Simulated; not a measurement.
LaI (space group P6_3/mmc, No. 194). Coordinates: coordinates from a relaxation with the program, DFT, PAW plane waves, r2scan.

```
I La
1.0
     3.98328    0.00000    0.00000
    -1.99164    3.44962    0.00000
     0.00000    0.00000    9.76717
I La
2 2
Direct
  0.33333 0.66667 0.25000
  0.66667 0.33333 0.75000
  0.00000 0.00000 0.00000
  0.00000 0.00000 0.50000
```

Bonds are taken as I–La below 3.8 Å; no other contact counts. The graph is simplified in the usual way: terminal and isolated atoms are pruned, two-connected atoms become edges.

Derive the underlying net.

The result is a binodal (6,6)-connected, three-periodic net: I is a 6-connected node; La is a 6-connected node, in the ratio 1:1. It is the nia net, known from NiAs. It is a single net, without interpenetration.

| node | links | point symbol | coordination sequence |
| --- | --- | --- | --- |
| I | 6 | 4⁹·6⁶ | 6 18 42 74 114 162 222 290 366 450 |
| La | 6 | 4¹²·6³ | 6 20 42 74 114 164 222 290 366 452 |

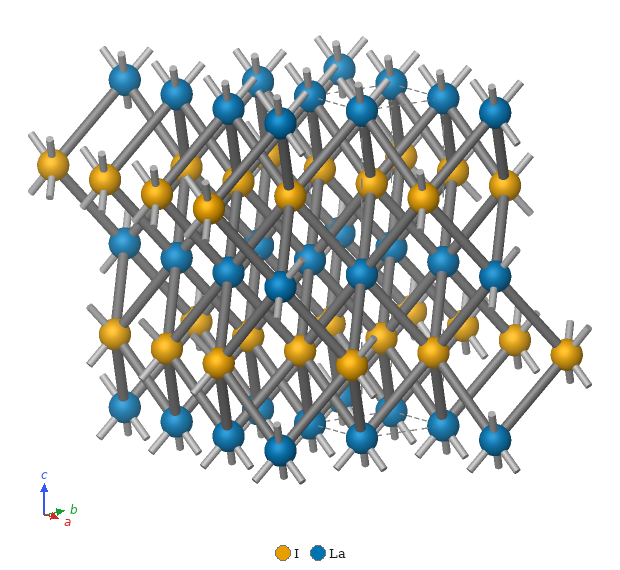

Nodes are coloured by topological kind. Short stubs are edges that leave the cut-out.

Timing: the run behind this (4 atoms in its input) took 78 s of wall time on 2 threads of Arm Neoverse V2. Command: `dft run input.yaml --threads 2 --pin off --max-ram 3584MiB --backend cpu --events-out ev --progress --plain --runs-dir out`. The host was shared, so the time is rough. The program was a development build.
